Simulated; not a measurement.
```
CELL_PARAMETERS angstrom
-5.57524 -3.21886 4.91903
5.57524 -3.21886 4.91903
0.00000 6.43773 4.91903
ATOMIC_POSITIONS crystal
In 0.64240 0.64421 0.64173
In 0.14298 0.14288 0.64291
In 0.14204 0.64332 0.14305
In 0.64573 0.14143 0.14289
In 0.85703 0.85822 0.85659
In 0.35721 0.35877 0.85499
In 0.35691 0.85866 0.35785
In 0.85866 0.35797 0.35790
In 0.35698 0.35650 0.35876
In 0.85697 0.85667 0.35704
In 0.85816 0.35767 0.85480
In 0.35657 0.85824 0.85701
In 0.14126 0.14228 0.14234
In 0.64253 0.64335 0.14166
In 0.64279 0.14286 0.64128
In 0.14180 0.64407 0.64223
O 0.60225 0.25011 0.39619
O 0.10090 0.75072 0.39827
O 0.10288 0.25075 0.89802
O 0.60235 0.75432 0.89680
O 0.24915 0.39911 0.60212
O 0.74989 0.89910 0.60067
O 0.75762 0.39705 0.10199
O 0.24960 0.89800 0.10185
O 0.39624 0.60337 0.25599
O 0.89866 0.10104 0.25081
O 0.89700 0.60261 0.74862
O 0.39836 0.10297 0.74941
O 0.39772 0.75140 0.60247
O 0.89921 0.24983 0.60094
O 0.89757 0.75057 0.10117
O 0.39860 0.24416 0.10278
O 0.60301 0.39782 0.74371
O 0.10104 0.89949 0.74977
O 0.10357 0.39805 0.24991
O 0.60162 0.89763 0.24971
O 0.74967 0.60188 0.39696
O 0.24956 0.10220 0.39852
O 0.24541 0.60379 0.89686
O 0.75075 0.10336 0.89747
H 0.49734 0.46273 0.03680
```

Spin-polarised.

Computed with DFT PBE, scalar-relativistic, plane waves, PAW.

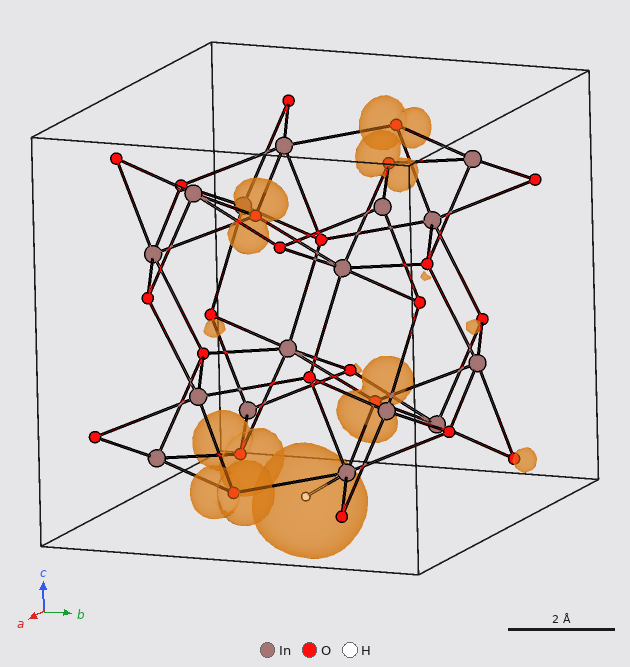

In16HO24 (cell with a defect). Isosurface of the magnetisation density (up minus down) at +0.015 e/Å³ (orange), seen at an oblique angle. Sticks mark near contacts.

Core electrons are frozen (PAW), and the valence fields are smoothed inside the atomic spheres.

Describe the spin distribution.

The largest spin moments sit on H: +0.4 μB in one cell of 41 atoms, with smaller moments on other sites: O (up to +0.12 μB): with much of the spin spread outside that site. The cell of the calculation (41 atoms) carries 1.0 μB of net spin moment.

The PBE relaxation behind this (41 atoms in its input) needed 6.3 min on 4 threads of Arm Neoverse V2, with a peak memory of 2.6 GiB. Command: `dft run input.yaml --threads 4 --pin off --max-ram 10240MiB --backend cpu --events-out ev --progress --plain --runs-dir out`. The host was shared, so the time is rough. The program was a development build.
